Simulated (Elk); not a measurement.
## Single-point calculation, with input and output: LiF

- system: LiF (Fm-3m, 2 atoms in the cell)
- method: DFT, PBEsol, all-electron APW+lo, Dirac cores, scalar-relativistic bands; ground state, no spin polarisation (Elk 11.2.3 (patched build))

The structure derives from an entry of the Crystallography Open Database.

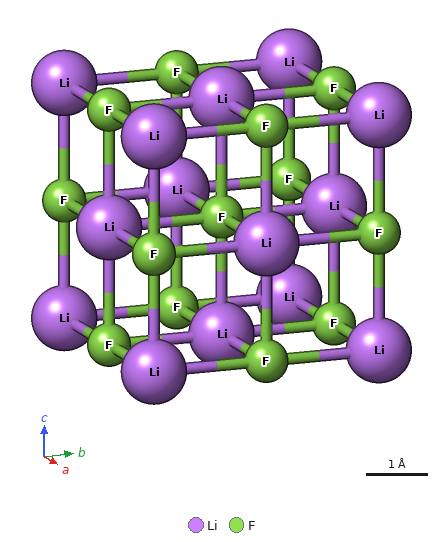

The structure as given in the input (ball-and-stick view of the cell 4 times as large as that of the calculation, set on its symmetry axes, seen slightly off an axis). Near neighbours in the crystal (not all of them lie inside the picture): Li has 6 F at 2.01 Å; F has 6 Li at 2.01 Å.

The input (elk.in)
```
tasks
  0

xctype
  22

rgkmax
  7.5

gmaxvr
  14.0

lmaxapw
  9

lmaxo
  7

lmaxi
  2

nrmtscf
  1.5

lradstp
  4

nempty
  5

epspot
  1e-06

epsengy
  0.0001

maxscl
  150

swidth
  0.001

sppath
  './'

avec
  0.00000000000 3.80590841500 3.80590841500
  3.80590841500 0.00000000000 3.80590841500
  3.80590841500 3.80590841500 0.00000000000

atoms
  2
  'Li.in'
  1
  0.000000000000 0.000000000000 0.000000000000   0.000 0.000 0.000
  'F.in'
  1
  0.500000000000 0.500000000000 0.500000000000   0.000 0.000 0.000

ngridk
  10 10 10
```

Hardware: 1 thread of AMD EPYC (Zen 3), 16 GiB of memory available, shared host.

Launched with:
```bash
OMP_NUM_THREADS=1 elk
```

Standard output
```
┌─────────────────────────────────┐
│ Elk code version 11.2.3 started │
└─────────────────────────────────┘

Info(readinput): the functional depends on the density's gradient
 twice the muffin-tin radial points are taken where nrmtscf is not given

┌──────────────────┐
│ Current task : 0 │
└──────────────────┘

┌──────────────────┐
│ Elk code stopped │
└──────────────────┘
```

INFO.OUT (set-up, first and last loops)
```
┌─────────────────────────┐
│ Elk code version 11.2.3 │
└─────────────────────────┘

All units are atomic (Hartree, Bohr, etc.)

┌─────────────────────────────────────────────────┐
│ Ground-state run starting from atomic densities │
└─────────────────────────────────────────────────┘

Lattice vectors :
   0.000000000       3.805908415       3.805908415
   3.805908415       0.000000000       3.805908415
   3.805908415       3.805908415       0.000000000

Reciprocal lattice vectors :
 -0.8254514589      0.8254514589      0.8254514589
  0.8254514589     -0.8254514589      0.8254514589
  0.8254514589      0.8254514589     -0.8254514589

Unit cell volume      :    110.2567014
Brillouin zone volume :    2.249751809

Muffin-tin inner radius fraction :   0.1000000000E-01

Nuclei treated as point charges

Species : 1 (Li)
 parameters loaded from : Li.in
 name : lithium
 nuclear charge    :   -3.000000000
 electronic charge :    3.000000000
 atomic mass :    12652.66898
 muffin-tin radius :    1.650000000
 number of radial points in muffin-tin :    449
 inner part over the whole radius :   0.9225748915E-02
 number on inner part of muffin-tin    :    305
 approximate nuclear radius :   0.4000070961E-04
 number of mesh points to nuclear radius :    122
 atomic positions (lattice), magnetic fields (Cartesian) :
  1 :   0.00000000  0.00000000  0.00000000    0.00000000  0.00000000  0.00000000

Species : 2 (F)
 parameters loaded from : F.in
 name : fluorine
 nuclear charge    :   -9.000000000
 electronic charge :    9.000000000
 atomic mass :    34631.97045
 muffin-tin radius :    1.830000000
 number of radial points in muffin-tin :    449
 inner part over the whole radius :   0.9817169560E-02
 number on inner part of muffin-tin    :    313
 approximate nuclear radius :   0.5278478738E-04
 number of mesh points to nuclear radius :    142
 atomic positions (lattice), magnetic fields (Cartesian) :
  1 :   0.50000000  0.50000000  0.50000000    0.00000000  0.00000000  0.00000000

Total number of atoms per unit cell :    2
Total muffin-tin volume :    44.48751551
 ratio of muffin-tin to unit cell volume :   0.4034903542

Spin treatment :
 spin-unpolarised

Number of Bravais lattice symmetries :   48
Number of crystal symmetries         :   48
Crystal has inversion symmetry
Real symmetric eigensolver will be used

k-point grid :     10    10    10
k-point offset :    0.000000000       0.000000000       0.000000000
k-point set is reduced with full crystal symmetry group
Total number of k-points :       47

Muffin-tin radius times maximum |G+k| :    7.500000000
 using average radius
Maximum |G+k| for APW functions       :    4.310344828
Maximum (1/2)|G+k|²                   :    9.289536266
Maximum |G| for potential and density :    14.00000000
Constant for pseudocharge density :    6
 order of it for each species :   13  13
 order of it for pair densities of each species (exact exchange by exxq0 0: 14) :   10  12
Radial integration step length :    4

G-vector grid sizes :     24    24    24
Number of G-vectors :     5029

Maximum angular momentum used for
 APW functions            :    9
 outer part of muffin-tin :    7
 inner part of muffin-tin :    2

Total nuclear charge    :   -12.00000000
Total core charge       :    2.000000000
Total valence charge    :    10.00000000
Total excess charge     :    0.000000000
Total electronic charge :    12.00000000

Effective Wigner radius, rₛ :    1.299306806

Number of empty states         :     10
Total number of valence states :     16
Total number of core states    :      2

Third-order local-orbitals added for an l without core states : T
Total number of local-orbitals :     20

Exchange-correlation functional :     22     0     0
 PBEsol, Phys. Rev. Lett. 100, 136406 (2008)
 gradient requirement :    1
 generalised gradient approximation (GGA)

Smearing type :    3
 Fermi-Dirac
Smearing width :   0.1000000000E-02
Effective electronic temperature (K) :    315.7750248

Mixing type :    3
 Broyden mixing, J. Phys. A: Math. Gen. 17, L317 (1984)

Kohn-Sham potential initialised from atomic data

┌──────────────────────────────┐
│ Self-consistent loop started │
└──────────────────────────────┘

┌─────────────────┐
│ Loop number : 1 │
└─────────────────┘

Energies :
 Fermi                       :    -0.17507553838074
 sum of occupied eigenvalues :     -54.513433939303
 electron kinetic            :      108.15716620154
 core electron kinetic       :      74.190606451987
 Coulomb                     :     -203.29581930176
 Coulomb potential           :     -144.34622678695
 nuclear-nuclear             :     -30.970474709535
 electron-nuclear            :     -201.34920193650
 Hartree                     :      29.023857344283
 Madelung                    :     -131.12270590828
 xc potential                :     -18.324373353901
 exchange                    :     -11.678831145258
 correlation                 :    -0.46363356179952
 electron entropic           :    -0.22030945484482E-11
 total energy                :     -107.28111780727

Charges :
 core                        :    2.000000000
 valence                     :    10.00000000
 interstitial                :   0.9865719500
 muffin-tins (core leakage)
  species : 1 (Li)
   atom 1                    :    2.084822282     (   0.000000000    )
  species : 2 (F)
   atom 1                    :    8.928605768     ( -0.9796715403E-06)
 total in muffin-tins        :    11.01342805
 total calculated charge     :    12.00007749
 total charge                :    12.00000000
 error                       :   0.7748794234E-04

[... loops left out ...]

┌──────────────────┐
│ Loop number : 15 │
└──────────────────┘

Energies :
 Fermi                       :    -0.38044442537359E-01
 sum of occupied eigenvalues :     -53.024408571759
 electron kinetic            :      106.97449142256
 core electron kinetic       :      74.182847815781
 Coulomb                     :     -202.19412434513
 Coulomb potential           :     -144.42165218444
 nuclear-nuclear             :     -30.970474709535
 electron-nuclear            :     -199.05785820266
 Hartree                     :      27.834208567063
 Madelung                    :     -129.98329825291
 xc potential                :     -15.577247809881
 exchange                    :     -11.514167729169
 correlation                 :    -0.46280185235711
 electron entropic           :    -0.21886766510304E-11
 total energy                :     -107.19660250410

Charges :
 core                        :    2.000000000
 valence                     :    10.00000000
 interstitial                :    1.108992190
 muffin-tins (core leakage)
  species : 1 (Li)
   atom 1                    :    2.110210152     (   0.000000000    )
  species : 2 (F)
   atom 1                    :    8.780797658     ( -0.9796623233E-06)
 total in muffin-tins        :    10.89100781
 total calculated charge     :    12.00000238
 total charge                :    12.00000000
 error                       :   0.2379451638E-05

┌──────────────────────────────┐
│ Self-consistent loop stopped │
└──────────────────────────────┘

Wrote STATE.OUT
```

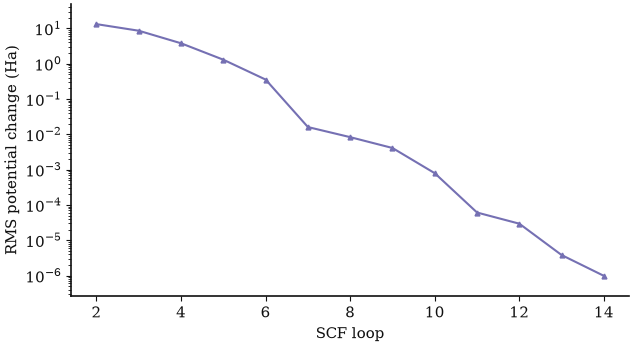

Convergence of the self-consistent field: RMS potential change against the SCF loop. The residual falls at every step.

Summary

| quantity | value |
| --- | --- |
| outcome | converged |
| space group (tolerance 0.01 Å) | Fm-3m (225) |
| total energy | −107.196603 hartree |
| Fermi energy | −0.038044 hartree |
| gap on the k-point mesh | 8.90 eV |
| wall time | 17 s |
| peak memory | 0.04 GiB |
